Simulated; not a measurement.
# TiO: what the fields show

Input file:

```
crystal:
  lattice:
    - [-2.8187689779, 0.0, 0.0]
    - [-1.409384489, -2.4411255423, 0.0]
    - [0.0, 0.0, 10.9125498868]
  atoms:
    - { symbol: Ti, position: [0.3333333333, 0.3333333333, 0.125] }
    - { symbol: Ti, position: [0.3333333333, 0.3333333333, 0.625] }
    - { symbol: Ti, position: [0.6666666667, 0.6666666667, 0.375] }
    - { symbol: Ti, position: [0.6666666667, 0.6666666667, 0.875] }
    - { symbol: O, position: [0.0, 0.0, 0.0] }
    - { symbol: O, position: [0.0, 0.0, 0.5] }
    - { symbol: O, position: [0.0, 0.0, 0.25] }
    - { symbol: O, position: [0.0, 0.0, 0.75] }
basis:
  ecutwfc: 420
kpoints:
  mp_grid: { grid: [19, 19, 5] }
hamiltonian:
  xc: pbesol
scf:
  occupations: { method: gaussian, width: 0.15 }
output:
  forces: true
  stress: true
  eigenvalues: true
  write_density: true
  write_potential: true
  elf: true
  volumetric_format: npy
```

Run with:

```sh
dft run input.yaml --threads 2 --pin off --max-ram 5120MiB --backend cpu --events-out ev --progress --plain --runs-dir out
```

Space group P6₃/mmc; a cell that goes back to a database of computed crystals (as listed there, or changed since), not necessarily the ambient phase; computed without spin polarisation.

The calculation used DFT PBEsol, scalar-relativistic, plane waves, PAW.

In a PAW calculation such maps are meaningful between the atoms, not at the nuclei.

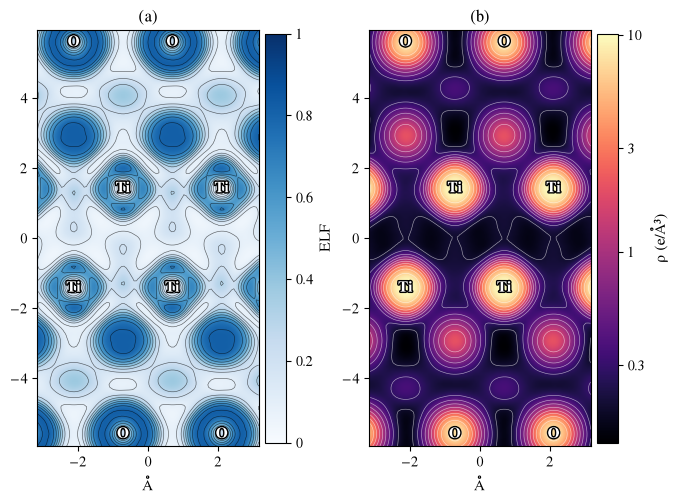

Figure 1. (a) electron localisation function; (b) valence electron density on the (101) plane of the calculation cell.

### What does the map show?

The plane passes through Ti and O nuclei.
Atoms just off the plane (O, 0.6 Å away) can leave unmarked features too.
Ti–Ti (2.82 Å): ρ at the midpoint is about 0.23 e/Å³; the ELF is about 0.20 at the midpoint: no shared electron pair shows on this line.
Between the atoms the lowest density in this plane is 0.13 e/Å³.
The features right at Ti lie inside the PAW spheres, where the map follows smoothed inner orbitals and isn't to be read closely.

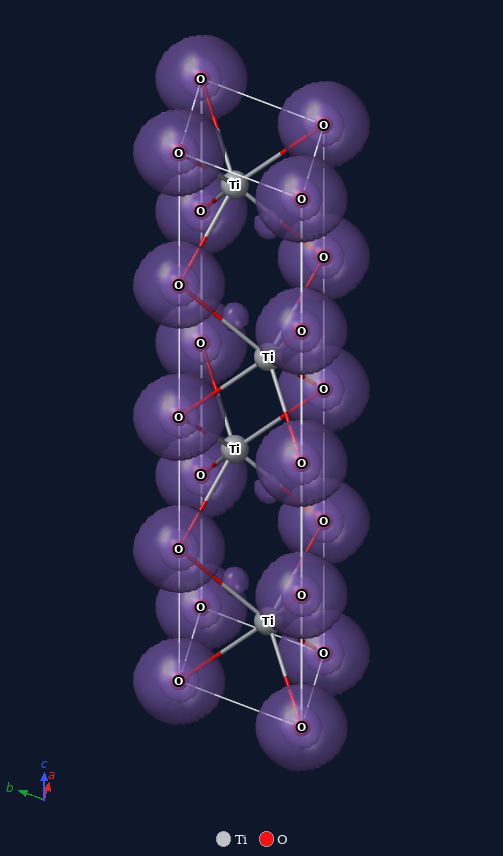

Figure 2. Isosurface of the electron localisation function at 0.7 (purple), seen at an oblique angle. Core shells and regions of very low density are left out. Sticks mark near contacts.

### Describe the localisation domains.

The ELF exceeds this value in four regions wrapped around O (the valence shell of each) and four pockets between the atoms, centred on no nucleus (multi-centre or interstitial), counted in one cell of 8 atoms. Regions shared between cells count once. Profiles from the grid: Ti–O (2.12 Å): the ELF peaks at about 0.80 in the valence shell of O, 0.6 Å from its nucleus, and is about 0.10 at the midpoint: no localised pair shows between them.

### Does the calculation give a band gap?

It has no gap at the Fermi level in this calculation; for some compounds with open d or f shells that is a failure of the functional, or of the magnetic order tried, and not a property.

The PBEsol single point behind this (8 atoms in its input) took 7.8 s of wall time on 2 threads of Intel Xeon 6975P-C (Granite Rapids), with a peak memory of 0.62 GiB. The host was shared, and the program was a development build.
